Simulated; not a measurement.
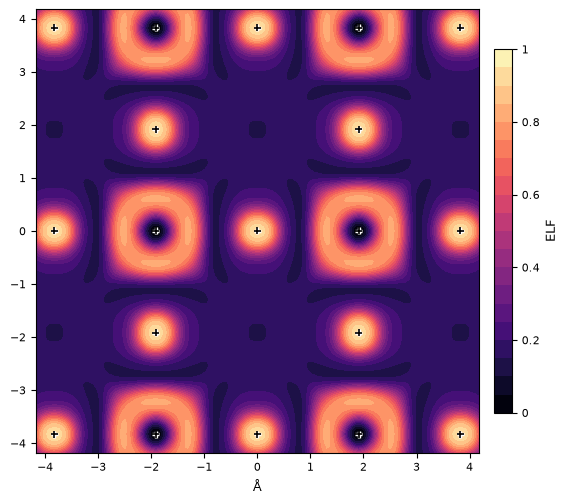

The ELF on a plane through atoms (crosses mark nuclei in the plane).

Method: DFT PBE, scalar-relativistic, plane waves, PAW.

Candidates:
A. AlN, a = 4.20 Å, b = 4.20 Å, c = 4.20 Å, α = 90.00°, β = 90.00°, γ = 90.00°. Space group Fm-3m; a structure from a database of computed crystals, not necessarily the ambient phase; changed on purpose from its base cell (volume × 1.10); computed pressure about −20 GPa in this cell.
B. Cu$_{3}$N, a = 3.83 Å, b = 3.83 Å, c = 3.83 Å, α = 90.00°, β = 90.00°, γ = 90.00°. Space group Pm-3m; computed without spin polarisation.
C. CoPtO$_{2}$, a = 2.85 Å, b = 2.85 Å, c = 17.88 Å, α = 90.00°, β = 90.00°, γ = 120.00°. Space group R-3m; a cell that goes back to a database of computed crystals (as listed there, or changed since), not necessarily the ambient phase; computed without spin polarisation.

Question: Which system is this?

Answer: Candidate B: Cu$_{3}$N on the (001) plane of the conventional cell, which holds Cu and N. Cu–N (1.91 Å): the ELF peaks at about 0.80 in the valence shell of N, 0.6 Å from its nucleus, and is about 0.30 at the midpoint.

Wall time of the runs: PBE single point (2 runs, 2 to 4 atoms), 2.2 to 38 s each; PBE cell relaxation (4 atoms), 24 s. They ran on one thread of various AMD EPYC and Intel Xeon processors. This isn't a like-for-like benchmark. The hosts were shared with other jobs. The program was a development build.
